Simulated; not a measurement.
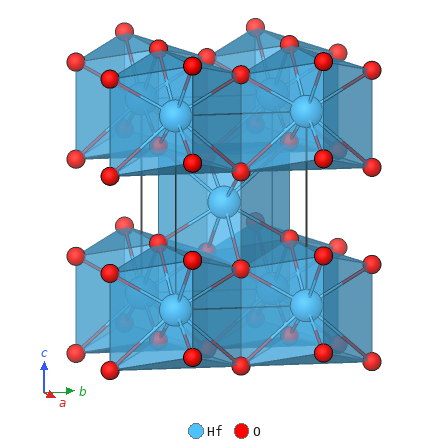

System: HfO₂, space group P4_2/nmc (No. 137). The picture shows the conventional cell.

The given structure:
```yaml
crystal:
  lattice:
    - [3.56710, 0.00000, 0.00000]
    - [0.00000, 3.56710, 0.00000]
    - [0.00000, 0.00000, 5.16606]
  atoms:
    - { symbol: Hf, position: [0.50000, 0.50000, 0.50000] }
    - { symbol: Hf, position: [0.00000, 0.00000, 0.00000] }
    - { symbol: O, position: [0.00000, 0.50000, 0.70010] }
    - { symbol: O, position: [0.50000, 0.00000, 0.79990] }
    - { symbol: O, position: [0.50000, 0.00000, 0.29990] }
    - { symbol: O, position: [0.00000, 0.50000, 0.20010] }
```

Method: perturbation theory at the zone centre of a relaxed insulator, optical modes (intensities summed over a level), dielectric tensors and Born charges, a negative frequency is imaginary, spin-unpolarised plane waves. Level: PBEsol.

- periodic directions: 3
- potentials: PAW
- wave cutoff: 420 eV
- k mesh: 6×6×4

What does the calculation give for the infrared spectrum of the zone-centre phonons?

The strongest infrared line is at 457.1 cm⁻¹, followed by 314.7 (56 % of it) and 78.0 (54 % of it).

```tsv
frequency (cm⁻¹)	degeneracy	infrared ((debye/Å)²/amu)
78.0	2	38.7
99.3	2	0
222.8	1	0
297.5	1	0
314.7	1	40
440.4	2	0
457.1	2	71.1
590.0	1	0
650.2	1	0
662.6	2	0
```

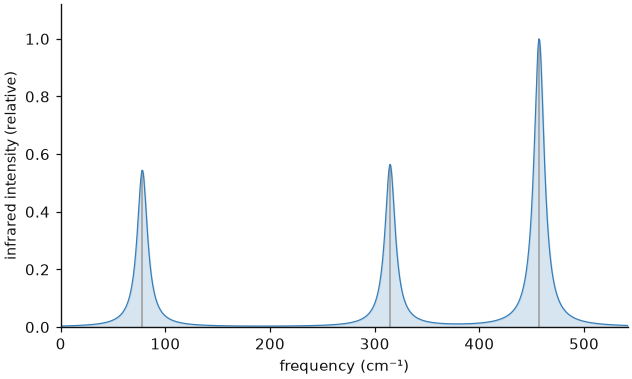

Lines are broadened by Lorentzians of 12 cm⁻¹ full width; the spectrum is scaled to its strongest line. These are zero-field (TO) frequencies; inactive modes don't show.

Time and hardware: the PBEsol phonon run behind this took 80 s on 4 threads of Arm Neoverse V1, with a peak memory of 1.2 GiB. The command was `dft run input.yaml --threads 4 --pin off --max-ram 6451MiB --backend cpu --events-out ev --progress --plain --runs-dir out`. The host was shared with other jobs. The program was a development build.
